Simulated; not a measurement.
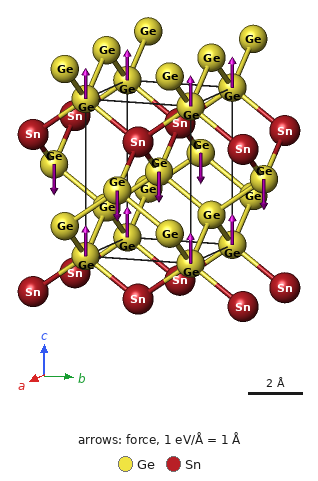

Starting geometry of solid SnGe3 (set up in P-4m2) with the computed forces as purple arrows. Style: ball-and-stick. Shown: the cell of the calculation, slightly off an axis.

Case: 3 of 4 Sn sites taken by Ge, cell and atoms relaxed.

Level of theory: DFT PBE, scalar-relativistic, plane waves, PAW.

The input:
```yaml
crystal:
  lattice:
    - [2.9927535703, 2.9927535703, 0.0]
    - [-2.9927535703, 2.9927535703, 0.0]
    - [0.0, 0.0, 5.9855071407]
  atoms:
    - { symbol: Ge, position: [0.0, 0.0, 0.0] }
    - { symbol: Ge, position: [0.5, 0.5, 0.5] }
    - { symbol: Ge, position: [0.5, 0.0, 0.25] }
    - { symbol: Sn, position: [0.0, 0.5, 0.75] }
basis:
  ecutwfc: 420
kpoints:
  mp_grid: { grid: [10, 10, 8] }
hamiltonian:
  xc: pbe
scf:
  occupations: { method: gaussian, width: 0.1 }
output:
  forces: true
  stress: true
  eigenvalues: true
  write_density: true
  write_potential: true
  elf: true
  volumetric_format: npy
relax:
  adjacent_minimum: "off"
  f_tol: 0.015
  max_steps: 60
  cell: { stress_tol: 0.15 }
```

Command:
```bash
dft run input.yaml --threads 1 --pin off --max-ram 2560MiB --backend cpu --events-out ev --progress --plain --runs-dir out
```

Is this structure relaxed? If not, where do the atoms go?

It isn't relaxed: the largest force vector, on Ge atoms, is 1.19 eV/Å. The atoms end up moving mostly along the starting forces (cosine between the two patterns 1.00). The largest moves relative to the cell, 0.10 Å, are those of Ge1 and Ge2. Ge2 goes along −c. Sn stays in place. The drawn cell changes as follows: a = b 4.232 → 4.235 Å (+0.1 %), c 5.986 → 6.015 Å (+0.5 %); the volume changes by +0.6 %. Among the contacts that change: Ge1–Sn4 2.592 → 2.658 Å, Ge1–Ge3 2.592 → 2.538 Å. Bond angles that change, for instance: Sn4–Ge1–Sn4 109.5° → 105.6°, Ge1–Sn4–Ge1 109.5° → 105.6°, Ge3–Ge1–Ge3 109.5° → 113.0°. The space group stays P-4m2 (No. 115). Over 4 accepted moves (5 points after the start) the energy falls by 0.124 eV per cell of the calculation. The largest force component goes from 1.2 to 0.0064 eV/Å. Pressure: 0.81 GPa at the start and −0.07 GPa at the end. The SCF was repeated once at an unchanged geometry on a basis and grid sized afresh for the cell, which shifted the energy by 0.1 meV per cell of the calculation at most. The run took 3.9 min on 1 thread of Arm Neoverse V2, on a shared host, peak memory 0.56 GiB.
